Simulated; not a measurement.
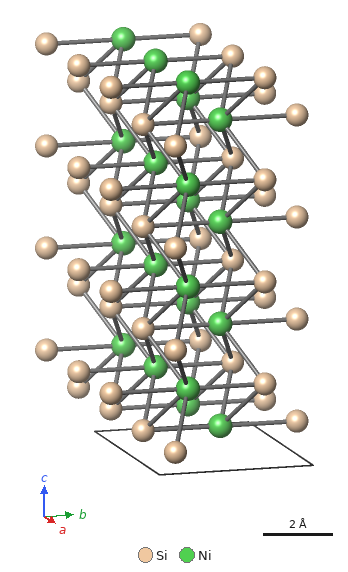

A slab of composition SiNi (cut from the Pmmn phase), before the relaxation. A ball-and-stick model of the 2 × 1 repeat of the cell, outlined in the plane, without the vacuum (origin shifted), seen slightly off an axis.

Case: (1 0 0) slab, atoms relaxed. The slab is the (1 0 0) face of SiNi.

Level of theory: DFT PBE, scalar-relativistic, plane waves, PAW.

Input
```yaml
crystal:
  lattice:
    - [3.2583147222, 0.0, 0.0]
    - [0.0, 4.7093899546, 0.0]
    - [0.0, 0.0, 25.693492481]
  atoms:
    - { symbol: Si, position: [0.5, 0.1568172756, 0.2919027067] }
    - { symbol: Ni, position: [0.5, 0.6576940233, 0.2919027067] }
    - { symbol: Si, position: [0.0, 0.8431827244, 0.3513590762] }
    - { symbol: Ni, position: [0.0, 0.3423059767, 0.3513590762] }
    - { symbol: Si, position: [0.5, 0.1568172756, 0.4108154457] }
    - { symbol: Ni, position: [0.5, 0.6576940233, 0.4108154457] }
    - { symbol: Si, position: [0.0, 0.8431827244, 0.4702718152] }
    - { symbol: Ni, position: [0.0, 0.3423059767, 0.4702718152] }
    - { symbol: Si, position: [0.5, 0.1568172756, 0.5297281848] }
    - { symbol: Ni, position: [0.5, 0.6576940233, 0.5297281848] }
    - { symbol: Si, position: [0.0, 0.8431827244, 0.5891845543] }
    - { symbol: Ni, position: [0.0, 0.3423059767, 0.5891845543] }
    - { symbol: Si, position: [0.5, 0.1568172756, 0.6486409238] }
    - { symbol: Ni, position: [0.5, 0.6576940233, 0.6486409238] }
    - { symbol: Si, position: [0.0, 0.8431827244, 0.7080972933] }
    - { symbol: Ni, position: [0.0, 0.3423059767, 0.7080972933] }
basis:
  ecutwfc: 420
kpoints:
  mp_grid: { grid: [11, 8, 1] }
hamiltonian:
  xc: pbe
scf:
  occupations: { method: gaussian, width: 0.1 }
output:
  forces: true
  eigenvalues: true
  write_density: true
  write_potential: true
  elf: true
  volumetric_format: npy
relax:
  adjacent_minimum: "off"
  f_tol: 0.02
  max_steps: 60
efield:
  axis: 3
  dipole_correction: true
  ramp_width: 0.04
```

Command:
```bash
dft run input.yaml --threads 2 --pin off --max-ram 5120MiB --backend cpu --events-out ev --progress --plain --runs-dir out
```

### What does the optimiser find from here?

The largest moves relative to the layer's centre, 0.22 Å, are those of Ni2 and Ni16. Ni2 goes at 12° to the normal (+c side). By element the largest moves are Ni 0.22 Å, Si 0.08 Å. The cell doesn't change. Some distances before and after: Ni2–Si3 2.398 → 2.258 Å, Ni4–Si5 2.398 → 2.361 Å, Ni12–Si13 2.398 → 2.435 Å, Ni6–Si7 2.398 → 2.378 Å. Bond angles that change, for instance: Si1–Ni2–Si1 180.0° → 173.1°, Ni2–Si1–Ni2 180.0° → 173.1°, Ni2–Si3–Ni2 85.6° → 92.4°. The energy falls by 0.282 eV per cell of the calculation in 3 accepted moves (4 points after the start). The largest force component goes from 1 to 0.01 eV/Å. 1 step only repeated the SCF at the same geometry. Cost: 9.9 min on 2 threads of Arm Neoverse V2 (shared host), peak memory 1.4 GiB.

The end point in the same view:

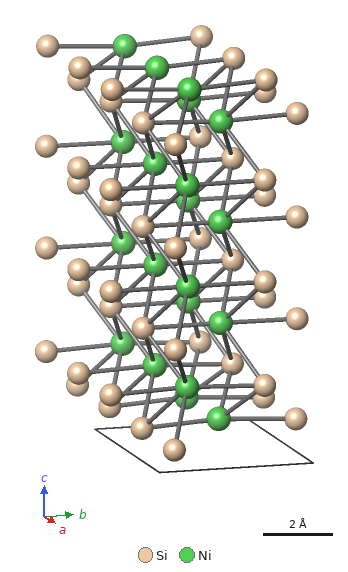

Limits of the set-up: an element that often carries a moment was run without spin polarisation.
